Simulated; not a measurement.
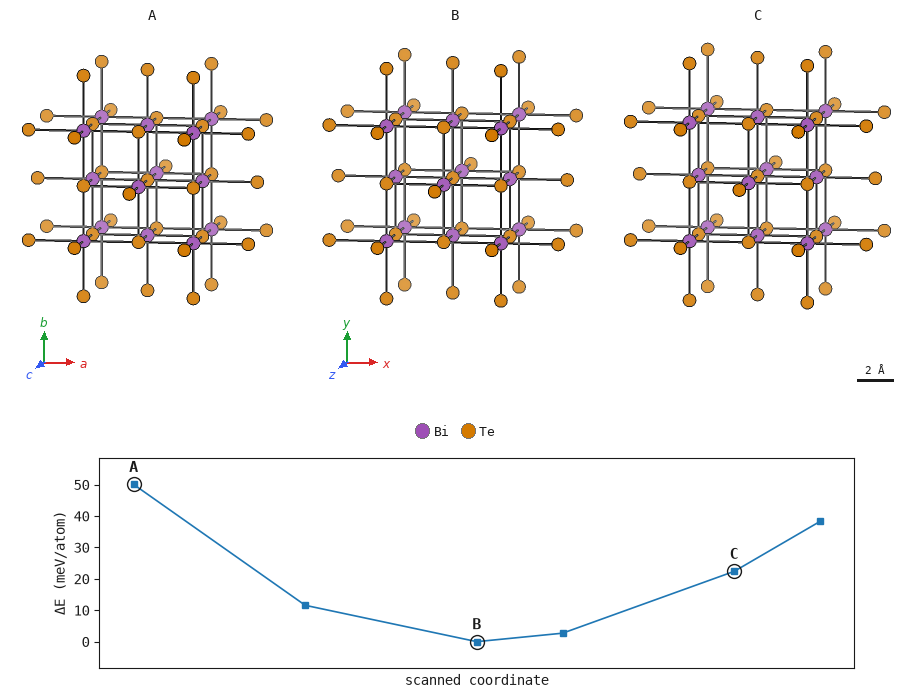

A scan of solid BiTe (Fm-3m) along one coordinate. x, y and z are the Cartesian axes of the input. The picture is a ball-and-stick view of the conventional cell (4 times the calculation's cell), seen along the c axis, with a slight tilt. Lengths and directions refer to the drawn axes.

Computed with DFT r2SCAN, scalar-relativistic, plane waves, PAW. (plane-wave cutoff 500 eV; k-point mesh 14 × 14 × 14; occupations gaussian; smearing width 0.15 eV; no spin polarisation). Energies (free energies at the smearing named) are counted from the cell as listed in its source, which wasn't relaxed.

### What is being scanned?

The cell is strained equally along x and y, with the atoms kept at their fractional coordinates. In the frames the strain is −0.04 (A), 0.00 (B), 0.03 (C). Of the computed points the lowest is at the strain 0.00, 0.0 meV/atom. The curvature at zero strain, (1/V) d²E/dε², is about 260 GPa; it is C₁₁ + C₂₂ + 2C₁₂ with clamped ions. The distortion takes the space group from Fm-3m to I4/mmm. At the strain −0.04 the cell of the drawing goes a 6.470 → 6.211 Å, b 6.470 → 6.211 Å.

Time and hardware: 6 of the runs behind this (r2SCAN single point; inputs of 2 atoms) took 19 to 71 s of wall time each (median 70 s), on one thread of Arm Neoverse V1 or Intel Xeon at 2.5 GHz (Skylake/Cascade Lake). The hosts were shared, and the program was a development build.
